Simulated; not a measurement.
## TiAl3: a changed input and its effect

System: TiAl3 (I4mm, 4 atoms in the cell).
Method of the first run: DFT PBEsol, scalar-relativistic, plane waves, PAW, no spin polarisation.

The structure derives from a Materials Project entry. Text and figures count atoms from 1; the logs count them from 0 in places.

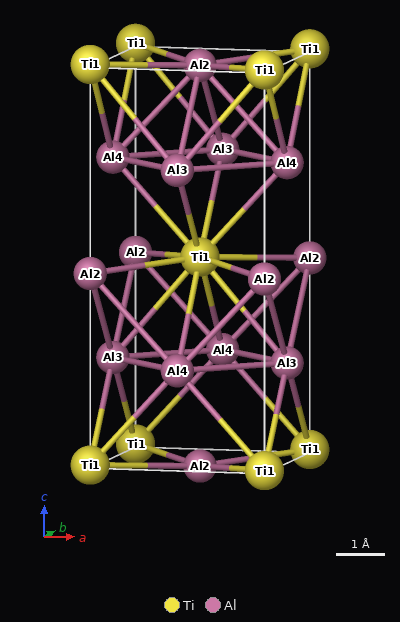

Figure 1. The structure as given in the input (ball-and-stick view of the cell 2 times as large as that of the calculation, set on its symmetry axes, seen slightly off an axis; atoms are numbered from 1 in the order of the input). An atom can appear more than once, as a periodic image.

### The input, the first run
```yaml
crystal:
  lattice:
    - [-1.9077740735, 1.9077740735, 4.276996808]
    - [1.9077740735, -1.9077740735, 4.276996808]
    - [1.9077740735, 1.9077740735, -4.276996808]
  atoms:
    - { symbol: Ti, position: [0.0077943936, 0.0077943936, 0.0] }
    - { symbol: Al, position: [0.4859714649, 0.4859714649, 0.0] }
    - { symbol: Al, position: [0.7501003876, 0.2501003876, 0.5] }
    - { symbol: Al, position: [0.2501003876, 0.7501003876, 0.5] }
basis:
  ecutwfc: 420
kpoints:
  mp_grid: { grid: [18, 18, 18] }
hamiltonian:
  xc: pbesol
scf:
  occupations: { method: gaussian, width: 0.15 }
output:
  forces: true
  stress: true
  eigenvalues: true
```

Command:
```bash
dft run input.yaml --threads 2 --pin off --max-ram 5120MiB --backend cpu --events-out ev --progress --plain --runs-dir out
```

Hardware: 2 threads of Intel Xeon @ 2.50GHz (Skylake/Cascade Lake), 189 GiB of memory available, shared host.

### Output, shortened to warnings, some set-up lines, iterations and results (the first run)
```
Basis set: ecut = 420 eV, 1203 PW (Γ), exchange–correlation on 72×72×72 points (8 copies of the dense FFT grid, shifted against one another)
Symmetry: 8 space group operations
k-points: 480 of 5832 (time reversal used)
Initial density: superposition of atomic densities (neutral atoms: chi_scale 0, normalization atom), corrected by the library's trained network
[...]
SCF iter   1: F=—  HF=-4049.125345 eV  |F-HF|=—  |Δ(HF+E_count)|=         —  Δρ=5.09e-3  dr2=1.74e-2  ethr=1.77e-3  ⟨swp⟩=5.3  Hψ=40977  notcnv=0
SCF iter   2: F=—  HF=-4049.122407 eV  |F-HF|=—  |Δ(HF+E_count)|=   2.94e-3  Δρ=2.00e-3  dr2=2.59e-3  ethr=8.28e-5  ⟨swp⟩=1.0  Hψ=11040  notcnv=0
SCF iter   3: F=—  HF=-4049.121946 eV  |F-HF|=—  |Δ(HF+E_count)|=   4.61e-4  Δρ=4.47e-4  dr2=1.64e-4  ethr=1.23e-5  ⟨swp⟩=2.2  Hψ=9172  notcnv=0
SCF iter   4: F=—  HF=-4049.121908 eV  |F-HF|=—  |Δ(HF+E_count)|=   3.89e-5  Δρ=4.60e-5  dr2=1.73e-6  ethr=7.82e-7  ⟨swp⟩=2.3  Hψ=9737  notcnv=0
SCF iter   5: F=—  HF=-4049.121912 eV  |F-HF|=—  |Δ(HF+E_count)|=   4.40e-6  Δρ=1.21e-5  dr2=7.97e-8  ethr=8.21e-9  ⟨swp⟩=2.3  Hψ=10099  notcnv=0
SCF iter   6: F=-4049.121912 eV  HF=-4049.121912 eV  |F-HF|=1.24e-9  |Δ(HF+E_count)|=   5.02e-9  Δρ=2.09e-6  dr2=2.56e-9  ethr=3.79e-10  ⟨swp⟩=2.2  Hψ=24751  notcnv=0
SCF 1 converged in 6 iterations: F = -4049.121912 eV  dr2 = 2.56e-9
SCF converged after 6 iterations
Free energy (F): -4049.121912 eV
Harris-Foulkes:  -4049.121912 eV  (|F-HF|=1.24e-9)
Internal energy: -4049.102578 eV  (E = F + TS)
E sigma→0 (E₀):  -4049.112245 eV
Entropy (-TS):   -0.019334 eV (-4.833 meV/atom)
Fermi energy:    9.673050 eV
--- Per-component energies (eV) ---
  E_band       = -149.396031
  E_kinetic    = 344.716844
  E_local      = -1186.379541  (includes V_loc(G=0)·N_el)
  E_nonlocal   = 41.930053
  E_hartree    = 522.177758
  E_xc         = -216.703209
  E_vxc        = -211.292867  (∫ρ·V_xc dr)
  E_paw        = -2387.847904  (= ΣΔE_a)
  E_vpaw       = -182.727455  (= ΣTr[D̂ρ^β])
  E_aug_tail   = 0.000104  (compensation charges beyond the density's cutoff)
  E_ewald      = -1167.193485
  E_core_change = 0.196801  (= ΣΔE_core)
  E_smearing   = -0.019334  (= −TS)
  E_closure    = -0.000000  (closes the sum)
  Σ components = -4049.121912   (vs F -4049.121912, Δ=0.00e0)
--- Forces (eV/Å), atoms counted from 1 ---
  atom   1  Ti    -0.00000000    -0.00000000    -0.48615166
  atom   2  Al    -0.00000000     0.00000000     0.50174181
  atom   3  Al     0.00000000     0.00000000    -0.00779810
  atom   4  Al    -0.00000000    -0.00000000    -0.00779810
  max |Σ_I F_I| component: 6.06e-6 eV/Å
--- Stress (GPa, compression-positive) ---
        0.318567       0.000000      -0.000000
        0.000000       0.318567       0.000000
       -0.000000       0.000000       0.286391
  P = ⅓ Tr σ = 0.3078 GPa (3.078 kbar)
```

For the second run the input was changed thus:
```diff
-    - { symbol: Ti, position: [0.0077943936, 0.0077943936, 0.0] }
-    - { symbol: Al, position: [0.4859714649, 0.4859714649, 0.0] }
-    - { symbol: Al, position: [0.7501003876, 0.2501003876, 0.5] }
-    - { symbol: Al, position: [0.2501003876, 0.7501003876, 0.5] }
+    - { symbol: Ti, position: [-0.004871496, -0.004871496, 0.0] }
+    - { symbol: Al, position: [0.5087678345, 0.5087678345, 0.0] }
+    - { symbol: Al, position: [0.7499372578, 0.2499372578, 0.5] }
+    - { symbol: Al, position: [0.2499372578, 0.7499372578, 0.5] }
```

What does this change do to the results?

With the same functional and potentials, the second run lies 7.0 meV per atom lower. The pressure goes from 0.31 to 0.13 GPa. The largest force goes from 0.502 to 0.310 eV/Å. The number of SCF iterations is the same.

### Output, shortened to warnings, some set-up lines, iterations and results (the second run)
```
Basis set: ecut = 420 eV, 1203 PW (Γ), exchange–correlation on 72×72×72 points (8 copies of the dense FFT grid, shifted against one another)
Symmetry: 8 space group operations
k-points: 480 of 5832 (time reversal used)
Initial density: superposition of atomic densities (neutral atoms: chi_scale 0, normalization atom), corrected by the library's trained network
[...]
SCF iter   1: F=—  HF=-4049.153506 eV  |F-HF|=—  |Δ(HF+E_count)|=         —  Δρ=5.10e-3  dr2=1.75e-2  ethr=1.77e-3  ⟨swp⟩=5.3  Hψ=41013  notcnv=0
SCF iter   2: F=—  HF=-4049.150541 eV  |F-HF|=—  |Δ(HF+E_count)|=   2.96e-3  Δρ=2.01e-3  dr2=2.63e-3  ethr=8.36e-5  ⟨swp⟩=1.0  Hψ=11040  notcnv=0
SCF iter   3: F=—  HF=-4049.150071 eV  |F-HF|=—  |Δ(HF+E_count)|=   4.70e-4  Δρ=4.48e-4  dr2=1.68e-4  ethr=1.25e-5  ⟨swp⟩=2.2  Hψ=9104  notcnv=0
SCF iter   4: F=—  HF=-4049.150031 eV  |F-HF|=—  |Δ(HF+E_count)|=   3.92e-5  Δρ=4.63e-5  dr2=1.78e-6  ethr=7.99e-7  ⟨swp⟩=2.3  Hψ=9710  notcnv=0
SCF iter   5: F=—  HF=-4049.150032 eV  |F-HF|=—  |Δ(HF+E_count)|=   9.07e-7  Δρ=1.22e-5  dr2=8.08e-8  ethr=8.47e-9  ⟨swp⟩=2.3  Hψ=10015  notcnv=0
SCF iter   6: F=-4049.150032 eV  HF=-4049.150032 eV  |F-HF|=1.14e-9  |Δ(HF+E_count)|=   4.90e-9  Δρ=2.09e-6  dr2=2.52e-9  ethr=3.85e-10  ⟨swp⟩=2.2  Hψ=24889  notcnv=0
SCF 1 converged in 6 iterations: F = -4049.150032 eV  dr2 = 2.52e-9
SCF converged after 6 iterations
Free energy (F): -4049.150032 eV
Harris-Foulkes:  -4049.150032 eV  (|F-HF|=1.14e-9)
Internal energy: -4049.130823 eV  (E = F + TS)
E sigma→0 (E₀):  -4049.140428 eV
Entropy (-TS):   -0.019209 eV (-4.802 meV/atom)
Fermi energy:    9.675351 eV
--- Per-component energies (eV) ---
  E_band       = -149.326240
  E_kinetic    = 344.672932
  E_local      = -1186.639578  (includes V_loc(G=0)·N_el)
  E_nonlocal   = 41.886719
  E_hartree    = 522.373005
  E_xc         = -216.690420
  E_vxc        = -211.279082  (∫ρ·V_xc dr)
  E_paw        = -2387.832292  (= ΣΔE_a)
  E_vpaw       = -182.714656  (= ΣTr[D̂ρ^β])
  E_aug_tail   = 0.000104  (compensation charges beyond the density's cutoff)
  E_ewald      = -1167.098095
  E_core_change = 0.196801  (= ΣΔE_core)
  E_smearing   = -0.019209  (= −TS)
  E_closure    = -0.000000  (closes the sum)
  Σ components = -4049.150032   (vs F -4049.150032, Δ=0.00e0)
--- Forces (eV/Å), atoms counted from 1 ---
  atom   1  Ti     0.00000000    -0.00000000     0.30365835
  atom   2  Al     0.00000000     0.00000000    -0.31012277
  atom   3  Al     0.00000000     0.00000000     0.00323392
  atom   4  Al    -0.00000000    -0.00000000     0.00323392
  max |Σ_I F_I| component: 3.42e-6 eV/Å
--- Stress (GPa, compression-positive) ---
        0.149857       0.000000      -0.000000
        0.000000       0.149857       0.000000
       -0.000000       0.000000       0.075657
  P = ⅓ Tr σ = 0.1251 GPa (1.251 kbar)
```

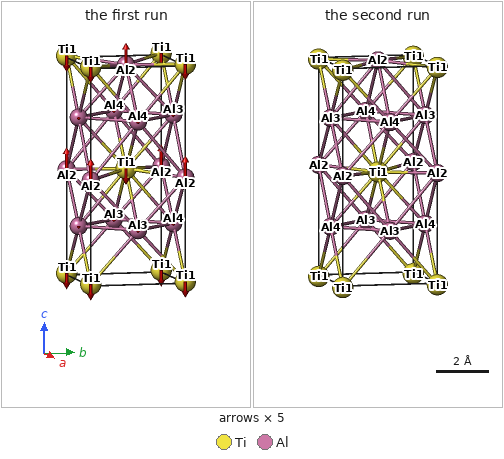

Figure 2. The two input geometries at one scale (ball-and-stick view of the cell 2 times as large as that of the calculation, set on its symmetry axes, seen slightly off an axis). The red arrows on the first give the shifts of the atoms relative to the cell, with their mean removed, magnified 5 times. The atom that moves furthest is Al2 (0.17 Å). By element the largest moves are Al 0.17 Å, Ti 0.13 Å. (The mean shift of all atoms is removed.) The cell stays as it was. Among the contacts that change: Al2–Al3 2.957 → 2.810 Å, Ti1–Al3 2.915 → 2.835 Å.

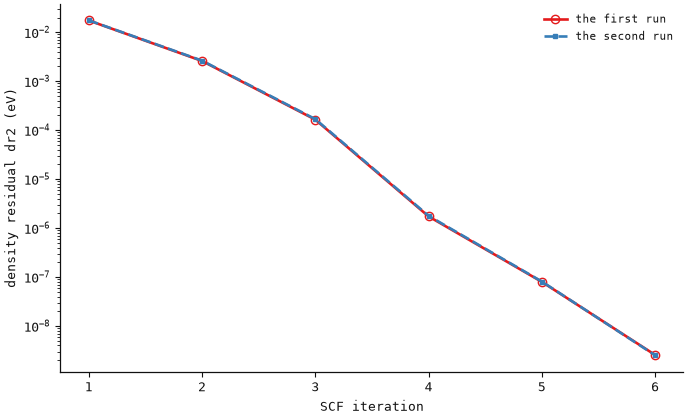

Figure 3. Convergence of the two runs: density residual dr2 against the SCF iteration. The first run takes 6 iterations in all, and the second run takes 6.

### The two runs side by side

```tsv
quantity	the first run	the second run
outcome	converged	converged
free energy per atom (eV)	−1012.2805	−1012.2875
energy per atom, smearing taken to zero (eV)	−1012.2781	−1012.2851
gap on the mesh (eV)	0.00	0.00
pressure (GPa)	0.31	0.13
largest force (eV/Å)	0.502	0.310
SCF iterations	6	6
irreducible k-points	480	480
plane waves at Γ	1203	1203
wall time (shared host)	53 s	55 s
```
